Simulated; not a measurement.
# Calculations on GaN

### A change

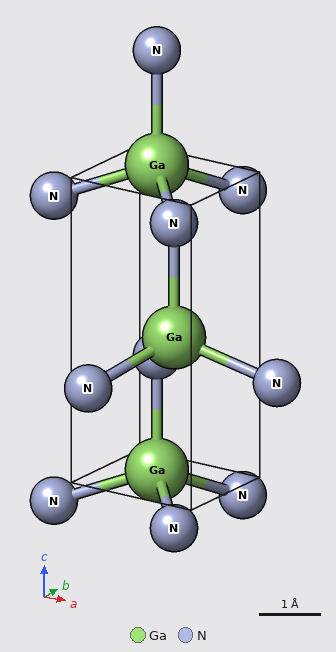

The starting point is a symmetric starting cell of GaN. A ball-and-stick model of the cell of the calculation, seen slightly off an axis.

All numbers below come from an electronic-structure code, DFT PBE, scalar-relativistic, plane waves, PAW. Set-up: plane-wave cutoff 420 eV; k-point mesh 12 × 12 × 6; occupations gaussian; smearing width 0.02 eV; no spin polarisation.

Change: The cell is strained by −6.3 % along c and +2.7 % across it (volume −1.2 %) and atoms are displaced by up to 0.14 Å (root mean square over those that move 0.11 Å) relative to the cell: Ga1 0.14 Å along −c, N3 0.12 Å along +c. No relaxation follows. The starting cell wasn't computed here and needn't be at equilibrium, so the pressure needn't be due to the change alone.

Input
```yaml
crystal:
  lattice:
    - [3.2655734514, 0.0, 0.0]
    - [-1.6327867257, 2.8280695668, 0.0]
    - [0.0, 0.0, 4.84007706]
  atoms:
    - { symbol: Ga, position: [0.3333333333, 0.6666666667, -0.0294270739] }
    - { symbol: Ga, position: [0.6666666667, 0.3333333333, 0.4990524996] }
    - { symbol: "N", position: [0.3333333333, 0.6666666667, 0.3994249297] }
    - { symbol: "N", position: [0.6666666667, 0.3333333333, 0.8809496446] }
basis:
  ecutwfc: 420
kpoints:
  mp_grid: { grid: [12, 12, 6] }
hamiltonian:
  xc: pbe
scf:
  occupations: { method: gaussian, width: 0.02 }
output:
  forces: true
  stress: true
  eigenvalues: true
```

Run as
```bash
dft run input.yaml --threads 1 --pin off --max-ram 1331MiB --backend cpu --events-out ev --progress --plain --runs-dir out
```

### Predict the response.

The pressure is 10.5 GPa (not all of it need come from the change, since the unchanged cell can be under pressure at this level too). The principal stresses (compression positive) are 24.3 GPa along c and 3.6 GPa across it. The largest forces, 1.9 eV/Å, act on Ga1 and Ga2; on Ga1 it points along +c. The forces point partly back along the displacements (cosine −0.62). Near-neighbour distances before and after: Ga–N 1.944 → 1.848 to 2.076 Å. The space group (tolerance 0.01 Å) goes from P6_3mc (No. 186) to P3m1 (No. 156).

The changed structure in the same view:

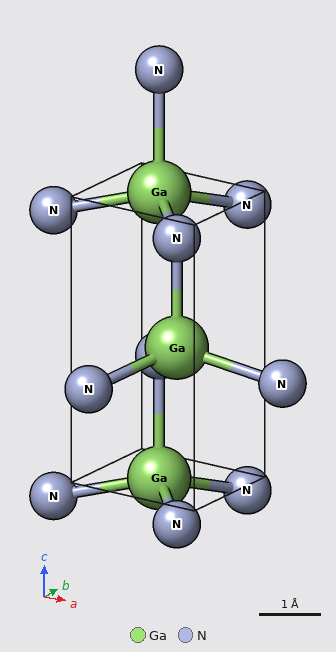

### A change

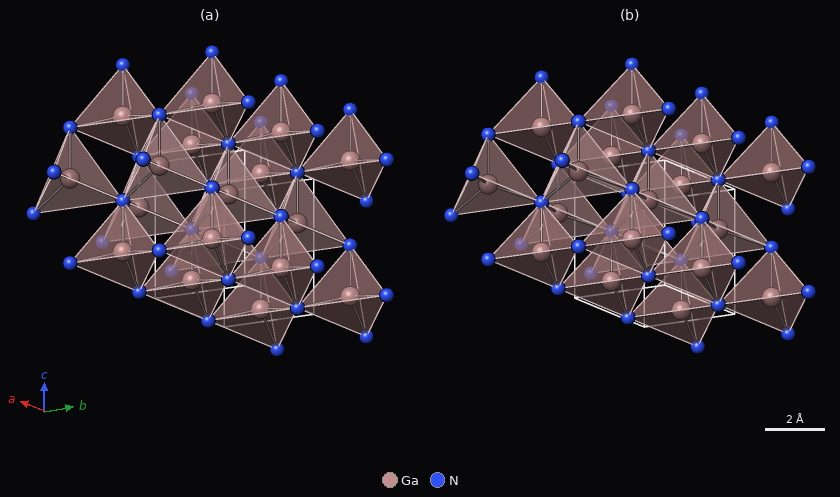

Left: a symmetric starting cell of GaN. Right: the same structure after one change, at the same scale. Style: polyhedral. Shown: the cell of the calculation, repeated 3 × 2 × 1 with one cell outlined, from a free direction.

All numbers below come from DFT PBE, scalar-relativistic, plane waves, PAW. (plane-wave cutoff 420 eV; k-point mesh 12 × 12 × 6; occupations gaussian; smearing width 0.02 eV; no spin polarisation)

What distinguishes the right structure from the left one?

The cell is strained by −7.8 % along c and +1.2 % across it (volume −5.7 %) and atoms are displaced by 0.06 Å relative to the cell. No relaxation follows. The starting cell wasn't computed here and needn't be at equilibrium, so the pressure needn't be due to the change alone.

And its effect?

The pressure is 20.1 GPa (not all of it need come from the change, since the unchanged cell can be under pressure at this level too). The principal stresses (compression positive) are 36.3 GPa along c and 11.9 GPa across it. The largest forces, 0.091 eV/Å, act on Ga and N. The forces point along the displacements, not back (cosine 1.00). Near-neighbour distances before and after: Ga–N 1.944 → 1.896 to 1.920 Å. The space group stays P6_3mc (No. 186).

### Distortion

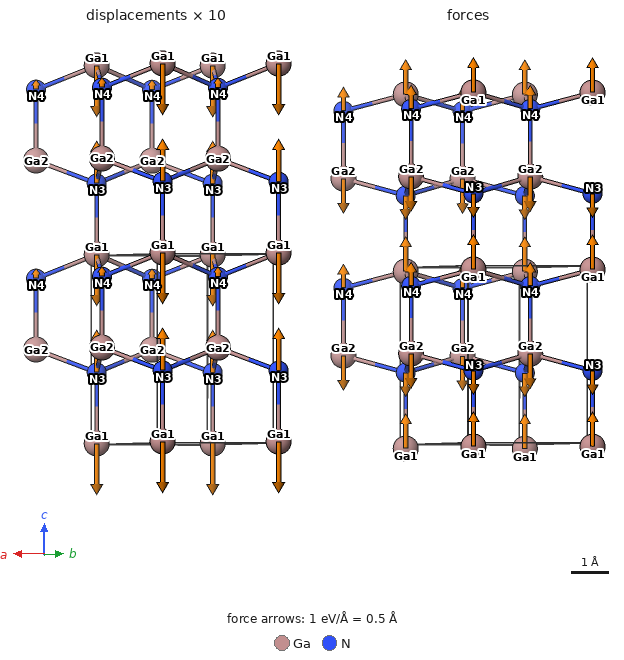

Left: a symmetric starting cell of GaN, with orange arrows for the displacements applied to it (without the part that the change of the cell carries along). Right: the displaced structure with the computed forces. Besides, the cell is strained by −6.3 % along c and +2.7 % across it (volume −1.2 %). Style: ball-and-stick. Shown: the cell of the calculation, repeated 2 × 2 × 2 with one cell outlined, from a free direction.

The calculation used DFT PBE, scalar-relativistic, plane waves, PAW. Settings: plane-wave cutoff 420 eV; k-point mesh 12 × 12 × 6; occupations gaussian; smearing width 0.02 eV; no spin polarisation.

Q: How do the forces relate to the distortion?

A: Atoms are displaced by up to 0.14 Å (root mean square over those that move 0.11 Å) relative to the cell: Ga1 0.14 Å along −c, N3 0.12 Å along +c. No relaxation follows. The starting cell wasn't computed here and needn't be at equilibrium, so the pressure needn't be due to the change alone. The pressure is 10.5 GPa (not all of it need come from the change, since the unchanged cell can be under pressure at this level too). The principal stresses (compression positive) are 24.3 GPa along c and 3.6 GPa across it. The largest forces, 1.9 eV/Å, act on Ga1 and Ga2; on Ga1 it points along +c. The forces point partly back along the displacements (cosine −0.62). Near-neighbour distances before and after: Ga–N 1.944 → 1.848 to 2.076 Å. The space group (tolerance 0.01 Å) goes from P6_3mc (No. 186) to P3m1 (No. 156).

### Distortion

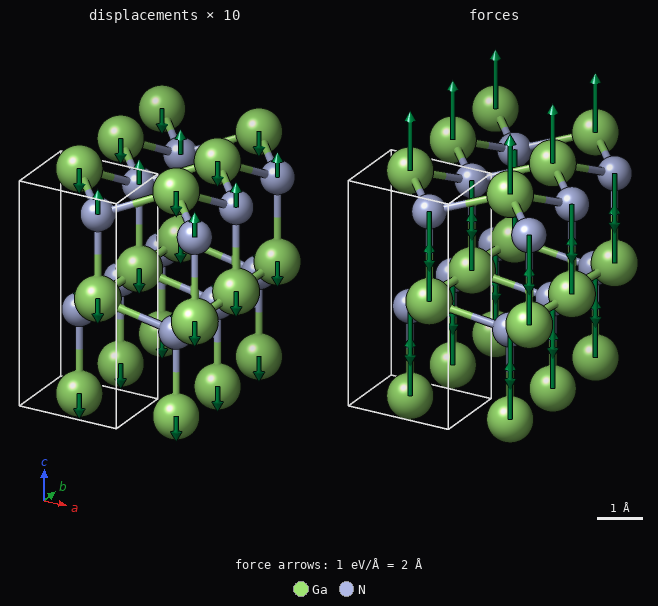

Left: a symmetric starting cell of GaN, with green arrows for the displacements applied to it (without the part that the change of the cell carries along). Right: the displaced structure with the computed forces. Besides, the cell is strained by +0.1 % along c and +3.1 % across it (volume +6.5 %). Style: ball-and-stick. Shown: the cell of the calculation, repeated 2 × 3 × 1 with one cell outlined, slightly off an axis.

Computed with DFT PBE, scalar-relativistic, plane waves, PAW. Set-up: plane-wave cutoff 420 eV; k-point mesh 12 × 12 × 6; occupations gaussian; smearing width 0.02 eV; no spin polarisation.

> Describe the distortion and the response.

Atoms are displaced by 0.06 Å relative to the cell. No relaxation follows. The starting cell wasn't computed here and needn't be at equilibrium, so the pressure needn't be due to the change alone. Among the bonded contacts that change: Ga–N 1.944 → 1.965 to 2.060 Å. The space group stays P6_3mc (No. 186). The pressure is −3.9 GPa (not all of it need come from the change, since the unchanged cell can be under pressure at this level too). The principal stresses (compression positive) are −2.3 GPa along c and −4.7 GPa across it. The largest forces, 0.69 eV/Å, act on Ga and N. The forces point straight back along the displacements (cosine −1.00).

Run times: 3 timed runs behind this (PBE single point; inputs of 4 atoms) took 12 to 15 s of wall time each, on one thread (processor not recorded). The program was a development build.
